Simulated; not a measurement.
## What a change does: single-point calculation on W₃Si

System: W₃Si (4 atoms in the cell).
Method of run A: DFT, PBEsol, plane waves, PAW, no spin polarisation.

The structure derives from a Materials Project entry. Text and figures count atoms from 1; the logs count them from 0 in places.

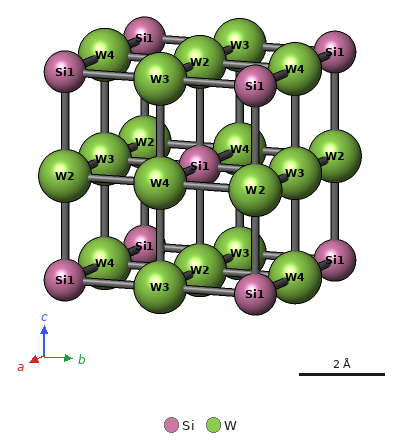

The structure as given in the input (ball-and-stick view of the cell 2 times as large as that of the calculation, set on its symmetry axes, seen slightly off an axis; atoms are numbered from 1 in the order of the input). An atom can appear more than once, as a periodic image.

### Input, run A
```yaml
crystal:
  lattice:
    - [-2.4483355223, 2.4483355223, 2.5127654044]
    - [2.4483355223, -2.4483355223, 2.5127654044]
    - [2.4483355223, 2.4483355223, -2.5127654044]
  atoms:
    - { symbol: Si, position: [0.0, 0.0, 0.0] }
    - { symbol: W, position: [0.5, 0.5, 0.0] }
    - { symbol: W, position: [0.5, 0.0, 0.5] }
    - { symbol: W, position: [0.0, 0.5, 0.5] }
basis:
  ecutwfc: 420
  precision: f64
kpoints:
  mp_grid: { grid: [14, 14, 14], shift: [0.5, 0.5, 0.5] }
hamiltonian:
  xc: pbesol
scf:
  occupations: { method: gaussian, width: 0.15 }
  eigensolver: { kind: davidson }
output:
  forces: true
  eigenvalues: true
  stress: true
```

Launched with:
```bash
dft run input.yaml --threads 2 --pin off --max-ram 5120MiB --backend cpu --events-out ev --progress --plain --runs-dir out
```

Hardware: 2 threads of Intel Xeon @ 2.50GHz (Skylake/Cascade Lake), 189 GiB of memory available, shared host.

### Output, shortened to warnings, some set-up lines, iterations and results (run A)
```
Basis set: ecut = 420 eV, 1173 PW (Γ), exchange–correlation on 60×60×60 points (8 copies of the dense FFT grid, shifted against one another)
Symmetry: 16 space group operations
k-points: 240 of 2744
Initial density: superposition of atomic densities (neutral atoms: chi_scale 0, normalization atom), corrected by the library's trained network
[...]
SCF iter   1: F=—  HF=-31384.910696 eV  |F-HF|=—  |Δ(HF+E_count)|=         —  Δρ=7.20e-3  dr2=2.07e-2  ethr=1.77e-3  ⟨swp⟩=5.2  Hψ=26872  notcnv=0
SCF iter   2: F=—  HF=-31384.907624 eV  |F-HF|=—  |Δ(HF+E_count)|=   3.07e-3  Δρ=3.96e-3  dr2=6.65e-3  ethr=4.49e-5  ⟨swp⟩=2.3  Hψ=12521  notcnv=0  defer=2
SCF iter   3: F=—  HF=-31384.906678 eV  |F-HF|=—  |Δ(HF+E_count)|=   9.46e-4  Δρ=4.34e-4  dr2=8.36e-5  ethr=1.73e-7  ⟨swp⟩=4.7  Hψ=31300  notcnv=0
SCF iter   4: F=—  HF=-31384.906656 eV  |F-HF|=—  |Δ(HF+E_count)|=   2.25e-5  Δρ=1.10e-4  dr2=4.44e-6  ethr=1.73e-7  ⟨swp⟩=3.0  Hψ=14627  notcnv=0
SCF iter   5: F=—  HF=-31384.906656 eV  |F-HF|=—  |Δ(HF+E_count)|=   2.20e-7  Δρ=2.23e-5  dr2=3.19e-7  ethr=9.66e-9  ⟨swp⟩=3.1  Hψ=13557  notcnv=0
SCF iter   6: F=-31384.906656 eV  HF=-31384.906656 eV  |F-HF|=9.74e-9  |Δ(HF+E_count)|=   1.96e-8  Δρ=4.05e-6  dr2=1.23e-8  ethr=6.94e-10  ⟨swp⟩=3.7  Hψ=14613  notcnv=0
SCF 1 converged in 6 iterations: F = -31384.906656 eV  dr2 = 1.23e-8
  Residual-converged pass: ⟨swp⟩=3.7  Hψ=15638  notcnv=0  max |occ|·‖R‖ = 6.6e-6 eV (tolerance 6.7e-6 eV)  dr2=1.26e-8  dr2_onsite=4.51e-10  max |Δocc| = 2.3e-8
SCF converged after 6 iterations
Free energy (F): -31384.906656 eV
Harris-Foulkes:  -31384.906656 eV  (|F-HF|=9.74e-9)
Internal energy: -31384.864905 eV  (E = F + TS)
E sigma→0 (E₀):  -31384.885780 eV
Entropy (-TS):   -0.041751 eV (-10.438 meV/atom)
Fermi energy:    20.048448 eV
--- Per-component energies (eV) ---
  E_band       = -286.683516
  E_kinetic    = 1411.774088
  E_local      = -2371.056052  (includes V_loc(G=0)·N_el)
  E_nonlocal   = 47.104740
  E_hartree    = 891.219340
  E_xc         = -855.226004
  E_vxc        = -769.236218  (∫ρ·V_xc dr)
  E_paw        = -25810.912634  (= ΣΔE_a)
  E_vpaw       = -387.712302  (= ΣTr[D̂ρ^β])
  E_aug_tail   = -0.000183  (compensation charges beyond the density's cutoff)
  E_ewald      = -4698.465136
  E_core_change = 0.696937  (= ΣΔE_core)
  E_smearing   = -0.041751  (= −TS)
  E_closure    = -0.000000  (closes the sum)
  Σ components = -31384.906656   (vs F -31384.906656, Δ=0.00e0)
--- Forces (eV/Å), atoms counted from 1 ---
  atom   1  Si    -0.00000000     0.00000000     0.00000000
  atom   2  W     -0.00000000    -0.00000000    -0.00000000
  atom   3  W      0.00000000     0.00000000     0.00000000
  atom   4  W      0.00000000     0.00000000     0.00000000
  max |Σ_I F_I| component: 3.52e-29 eV/Å
--- Stress (GPa, compression-positive) ---
       39.485345       0.000000       0.000000
        0.000000      39.485345      -0.000000
        0.000000      -0.000000      24.609604
  P = ⅓ Tr σ = 34.5268 GPa (345.268 kbar)
```

For run B the input was changed thus:
```diff
-  precision: f64
-  mp_grid: { grid: [14, 14, 14], shift: [0.5, 0.5, 0.5] }
+  mp_grid: { grid: [14, 14, 14] }
-  eigensolver: { kind: davidson }
```

Predict how the results change.

The free energy of run B is 0.26 meV per atom higher, which measures how much it depends on this numerical setting. The number of SCF iterations is the same. The irreducible k-points go from 240 to 244. On the same kind of shared host run B took about 0.38 times as long.

### Output, shortened to warnings, some set-up lines, iterations and results (run B)
```
Basis set: ecut = 420 eV, 1173 PW (Γ), exchange–correlation on 60×60×60 points (8 copies of the dense FFT grid, shifted against one another)
Symmetry: 16 space group operations
k-points: 244 of 2744
Initial density: superposition of atomic densities (neutral atoms: chi_scale 0, normalization atom), corrected by the library's trained network
[...]
SCF iter   1: F=—  HF=-31384.910275 eV  |F-HF|=—  |Δ(HF+E_count)|=         —  Δρ=7.17e-3  dr2=2.03e-2  ethr=1.77e-3  ⟨swp⟩=5.0  Hψ=29374  notcnv=0
SCF iter   2: F=—  HF=-31384.906699 eV  |F-HF|=—  |Δ(HF+E_count)|=   3.58e-3  Δρ=3.88e-3  dr2=6.07e-3  ethr=4.42e-5  ⟨swp⟩=1.0  Hψ=8789  notcnv=0
SCF iter   3: F=—  HF=-31384.905637 eV  |F-HF|=—  |Δ(HF+E_count)|=   1.06e-3  Δρ=3.57e-4  dr2=3.94e-5  ethr=1.32e-5  ⟨swp⟩=2.0  Hψ=9088  notcnv=0
SCF iter   4: F=—  HF=-31384.905633 eV  |F-HF|=—  |Δ(HF+E_count)|=   4.15e-6  Δρ=4.41e-5  dr2=5.58e-7  ethr=8.56e-8  ⟨swp⟩=2.6  Hψ=12163  notcnv=0
SCF iter   5: F=-31384.905633 eV  HF=-31384.905633 eV  |F-HF|=2.39e-9  |Δ(HF+E_count)|=   5.56e-8  Δρ=8.42e-6  dr2=1.95e-8  ethr=1.21e-9  ⟨swp⟩=2.1  Hψ=11209  notcnv=0
SCF iter   6: F=-31384.905633 eV  HF=-31384.905633 eV  |F-HF|=5.46e-11  |Δ(HF+E_count)|=   3.33e-9  Δρ=9.70e-7  dr2=3.32e-10  ethr=4.23e-11  ⟨swp⟩=3.3  Hψ=21140  notcnv=0
SCF 1 converged in 6 iterations: F = -31384.905633 eV  dr2 = 3.32e-10
SCF converged after 6 iterations
Free energy (F): -31384.905633 eV
Harris-Foulkes:  -31384.905633 eV  (|F-HF|=5.46e-11)
Internal energy: -31384.862048 eV  (E = F + TS)
E sigma→0 (E₀):  -31384.883841 eV
Entropy (-TS):   -0.043585 eV (-10.896 meV/atom)
Fermi energy:    20.048336 eV
--- Per-component energies (eV) ---
  E_band       = -286.681285
  E_kinetic    = 1411.778305
  E_local      = -2371.061823  (includes V_loc(G=0)·N_el)
  E_nonlocal   = 47.107384
  E_hartree    = 891.222312
  E_xc         = -855.226207
  E_vxc        = -769.236346  (∫ρ·V_xc dr)
  E_paw        = -25810.913637  (= ΣΔE_a)
  E_vpaw       = -387.713590  (= ΣTr[D̂ρ^β])
  E_aug_tail   = -0.000183  (compensation charges beyond the density's cutoff)
  E_ewald      = -4698.465136
  E_core_change = 0.696937  (= ΣΔE_core)
  E_smearing   = -0.043585  (= −TS)
  E_closure    = -0.000000  (closes the sum)
  Σ components = -31384.905633   (vs F -31384.905633, Δ=0.00e0)
--- Forces (eV/Å), atoms counted from 1 ---
  atom   1  Si    -0.00000000     0.00000000     0.00000000
  atom   2  W      0.00000000     0.00000000     0.00000000
  atom   3  W      0.00000000     0.00000000     0.00000000
  atom   4  W      0.00000000     0.00000000     0.00000000
  max |Σ_I F_I| component: 3.90e-29 eV/Å
--- Stress (GPa, compression-positive) ---
       39.482700       0.000000      -0.000000
        0.000000      39.482700       0.000000
        0.000000       0.000000      24.636239
  P = ⅓ Tr σ = 34.5339 GPa (345.339 kbar)
```

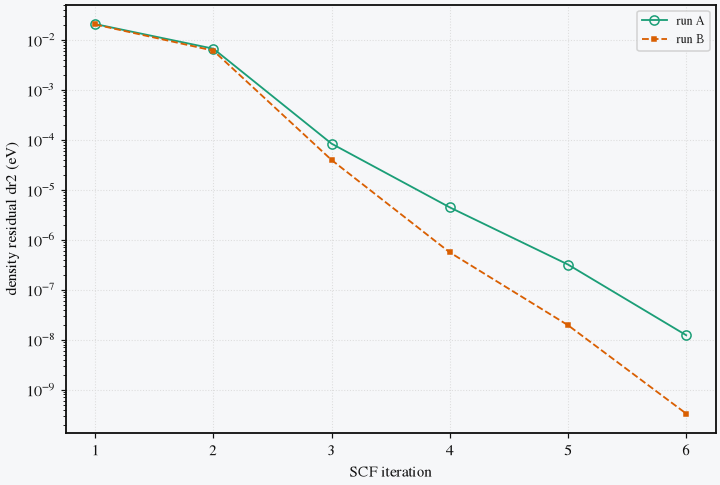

Convergence of the two runs: density residual dr2 against the SCF iteration. Run A takes 6 iterations in all, and run B takes 6.

### The two runs side by side

```tsv
quantity	run A	run B
outcome	converged	converged
free energy per atom (eV)	−7846.2267	−7846.2264
energy per atom, smearing taken to zero (eV)	−7846.2214	−7846.2210
gap on the mesh (eV)	0.00	0.00
pressure (GPa)	34.53	34.53
largest force (eV/Å)	0.000	0.000
SCF iterations	6	6
irreducible k-points	240	244
plane waves at Γ	1173	1173
wall time (shared host)	40 s	15 s
```

For both runs: Spin–orbit coupling is left out, which matters for W. The cell is under a pressure of 35 GPa at this level, so it is not at its volume of zero pressure.
